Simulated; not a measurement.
Here is a crystal structure:

```cif
data_structure
_symmetry_space_group_name_H-M 'P 1'
_symmetry_Int_Tables_number 1
_cell_length_a 5.4174
_cell_length_b 5.4174
_cell_length_c 8.9283
_cell_angle_alpha 90.000
_cell_angle_beta 90.000
_cell_angle_gamma 120.000
_cell_volume 226.93
loop_
_atom_site_label
_atom_site_type_symbol
_atom_site_fract_x
_atom_site_fract_y
_atom_site_fract_z
_atom_site_occupancy
Ba1 Ba 0.66667 0.33333 0.50043 1
Ba2 Ba 0.33333 0.66667 0.00043 1
Te1 Te 0.66667 0.33333 0.87457 1
Te2 Te 0.33333 0.66667 0.37457 1
```

Say what kind of structure these coordinates give.

Answer. It has the composition BaTe. The atoms follow space group P6_3mc (No. 186); the Bravais lattice is primitive hexagonal. This arrangement goes by the name wurtzite. Cell content 2 Ba, 2 Te; Z = 2. Ba bonds to four Te in a tetrahedral arrangement at 3.32 to 3.34 Å. Te is coordinated by four Ba in a tetrahedral arrangement at 3.32 to 3.34 Å. The bonds build a three-dimensional framework.

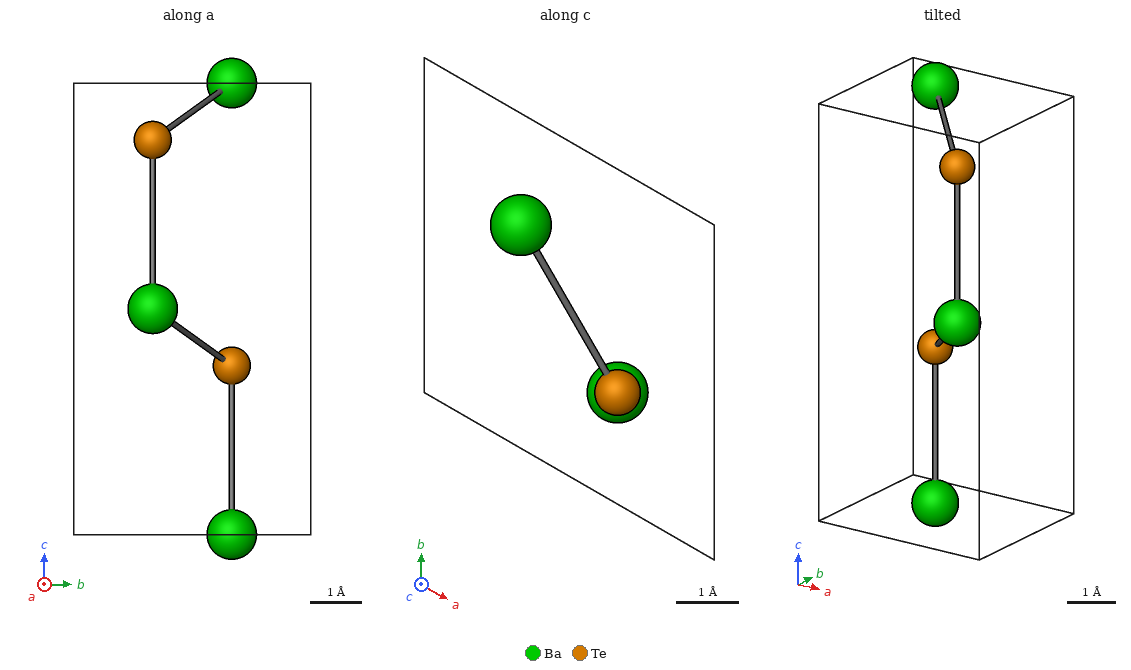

Drawn in the ball-and-stick manner and seen along the a axis, along the c axis and slightly off an axis. The conventional unit cell is outlined; an atom on or near a face, edge or corner is repeated at each equivalent position.

The cell started as a structure listed in the Materials Project, with elements exchanged, so it need not be a known form of the compound. The cell was then strained or its atoms displaced on purpose. It was run through an electronic-structure code as a DFT input.

Cost: the PBEsol single point behind this (4 atoms in its input) took 23 s (wall time) on one thread (processor not recorded). Command: `dft run input.yaml --threads 1 --pin off --max-ram 1331MiB --backend cpu --events-out ev --progress --plain --runs-dir out`. The program was a development build.
